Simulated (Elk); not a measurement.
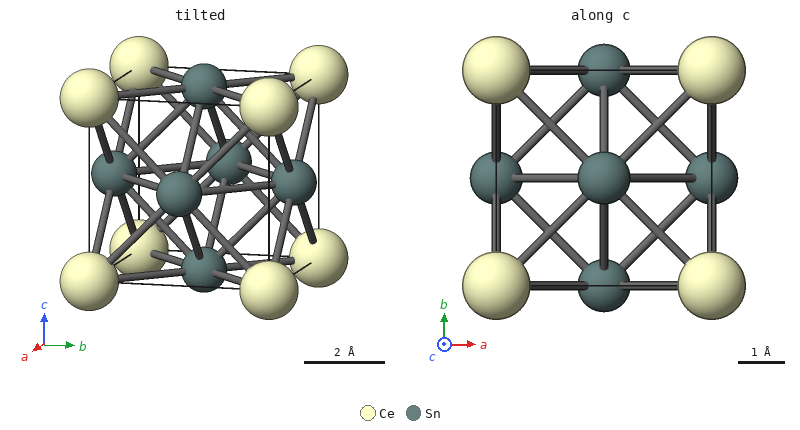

We look at a ball-and-stick model of the crystal slightly off an axis and along the c axis. One conventional unit cell is framed, with atoms on its boundary repeated.

A stick is drawn for Ce–Sn up to 3.73 Å, Sn–Sn up to 3.39 Å (cut-off distances).

Question: What ratio of elements does the structure have?

Answer: CeSn₃. The cell holds 1 Ce, 3 Sn, counting shared atoms by their share.

Question: What is the Hermann-Mauguin symbol of the space group?

Answer: Pm-3m (No. 221), with Ce on 1a and Sn on 3c.

Question: Give the prototype.

Answer: Cu₃Au (L1₂) type.

The structure was taken from a structure as deposited in the Crystallography Open Database. Earlier steps of the study may have refined or changed the cell and positions. It went into a calculation with Elk.

Time and hardware: the Elk run behind this (4 atoms in its input) took 20 min on one thread of Arm Neoverse N1. The command was `OMP_NUM_THREADS=1 elk`. The host was shared with other jobs.
